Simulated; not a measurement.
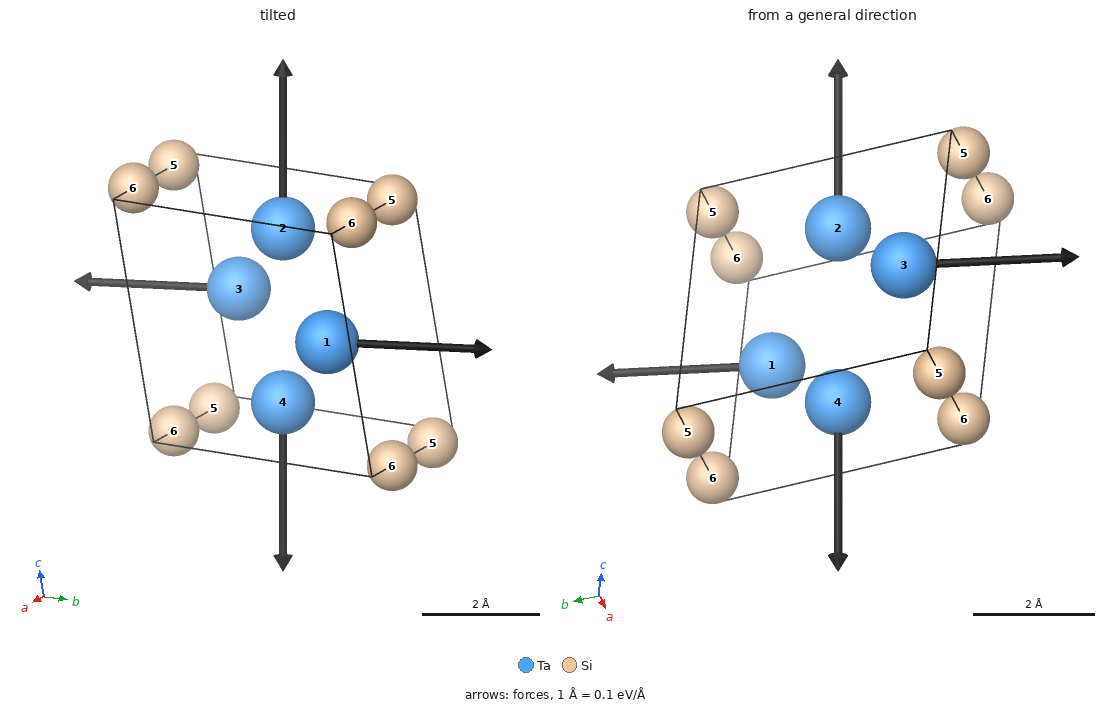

Spheres-only model, viewed slightly off an axis and from a general direction. The cell (the run's own, in a reduced setting) is outlined; an atom on or near a face, edge or corner is repeated at each equivalent position. The arrows are the computed forces on the atoms.

System: Ta₂Si. Calculation details: DFT r2SCAN, scalar-relativistic, plane waves, PAW; a plane-wave cutoff of 500 eV, k-points about 0.13 Å⁻¹ apart, Gaussian smearing of 0.15 eV, no spin polarisation.

> Judging by the arrows, is the geometry relaxed?

No. The atoms still feel forces of up to about 0.24 eV/Å, far above a usual threshold of 0.01 to 0.03 eV/Å.

> Which atom has the biggest force on it?

All Ta atoms, about 0.24 eV/Å.

It goes back to a structure listed in the Materials Project. The cell was then strained or its atoms displaced on purpose. The program was used for an electronic-structure calculation on it.

A run of the r2SCAN single point behind this (6 atoms in its input) took 1.8 min on one thread of Arm Neoverse V1, with a peak memory of 0.96 GiB. The host was shared, so the time is rough. The program was a development build.
